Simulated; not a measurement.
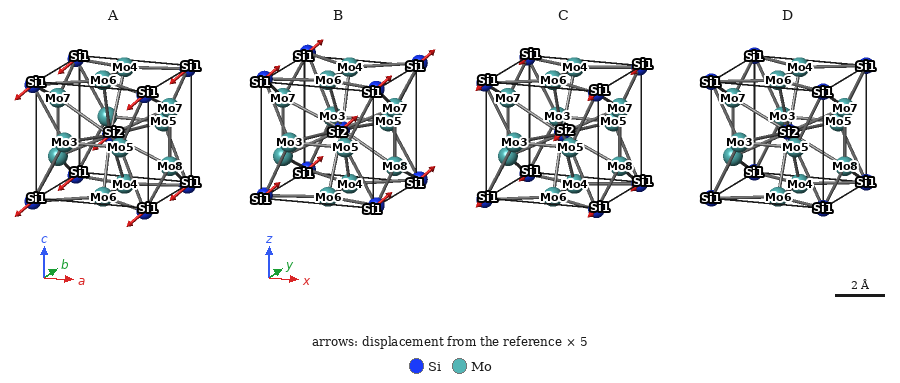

A crystal of SiMo3 (Pm-3n): the whole Si sublattice is shifted rigidly, along Cartesian [1 1 1], all else fixed. The picture is a ball-and-stick view of the cell of the calculation, seen slightly off an axis. Red arrows: displacements from the reference.

All numbers below come from an electronic-structure code, DFT PBE, scalar-relativistic, plane waves, PAW. (plane-wave cutoff 420 eV; k-point mesh 8 × 8 × 8; occupations gaussian; smearing width 0.15 eV; no spin polarisation). Energies (free energies at the smearing named) are counted from the relaxed crystal.

**Rank the frames from lowest to highest energy.**

Lowest first: D (the displacement 0.00 Å, 0 meV/cell), C (the displacement −0.10 Å, 86 meV/cell), B (the displacement 0.175 Å, 266 meV/cell), A (the displacement −0.20 Å, 349 meV/cell). Over the whole scan: the lowest computed point lies at the displacement 0.00 Å (0 meV/cell). At the ends of the scan the energy is 349 meV/cell (−0.20 Å) and 349 meV/cell (0.20 Å). A fit over the points gives a curvature at zero of about 17 eV/Å² per cell. The well is symmetric. The distortion takes the space group from Pm-3n to R3c.

Timing: 9 of the runs behind this (PBE single point; inputs of 8 atoms) needed 17 to 54 s of wall time each (median 38 s), on 2 threads of AMD EPYC (Zen 3). Launch command: `dft run input.yaml --threads 2 --pin off --max-ram 5120MiB --backend cpu --events-out ev --progress --plain --runs-dir out`. The hosts were shared, and the program was a development build.
